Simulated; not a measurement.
Start from this file.

```cif
data_structure
_symmetry_space_group_name_H-M 'P 1'
_symmetry_Int_Tables_number 1
_cell_length_a 4.5828
_cell_length_b 4.5630
_cell_length_c 7.5164
_cell_angle_alpha 90.000
_cell_angle_beta 90.000
_cell_angle_gamma 119.569
_cell_volume 136.71
loop_
_atom_site_label
_atom_site_type_symbol
_atom_site_fract_x
_atom_site_fract_y
_atom_site_fract_z
_atom_site_occupancy
Cd1 Cd 0.33250 0.66625 0.00028 1
Te1 Te 0.33299 0.66723 0.37472 1
Cd2 Cd 0.66625 0.33375 0.50028 1
Te2 Te 0.66576 0.33277 0.87472 1
```

Question: Describe what this structure looks like.

Answer: The solid is CdTe. Strictly the space group is P2_1 (No. 4, within 0.01 Å). It is a distorted form of a primitive hexagonal structure, space group P6_3mc (No. 186) within 0.25 Å: wurtzite. With Z = 2, the cell contains 2 Cd, 2 Te. Around each Cd lie four Te in a tetrahedral arrangement at 2.80 to 2.82 Å. The Te atoms are each bonded to four Cd in a tetrahedral arrangement at 2.80 to 2.82 Å. The bonds build a three-dimensional framework.

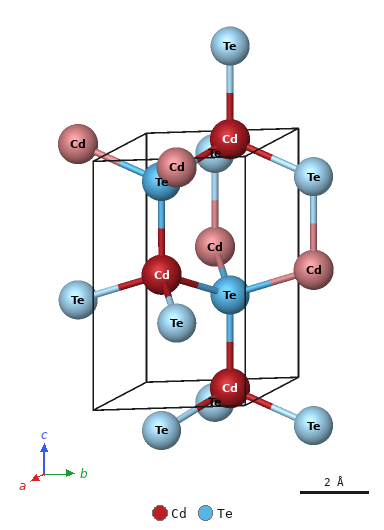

Crystal structure, ball-and-stick style, seen slightly off an axis. The wireframe shows the unit cell. Atoms of adjacent cells appear where they bond to atoms in the box, in fainter colours. Colours: cadmium red, tellurium blue.

The structure comes from a structure listed in the Materials Project. The cell was then strained or its atoms displaced on purpose. The program was used for an electronic-structure calculation on it.

The PBEsol single point behind this (4 atoms in its input) took 24 s of wall time on one thread of AMD EPYC 7R13 (Zen 3), with a peak memory of 0.57 GiB. The command was `dft run input.yaml --threads 1 --pin off --max-ram 2560MiB --backend cpu --events-out ev --progress --plain --runs-dir out`. The host was shared, and the program was a development build.
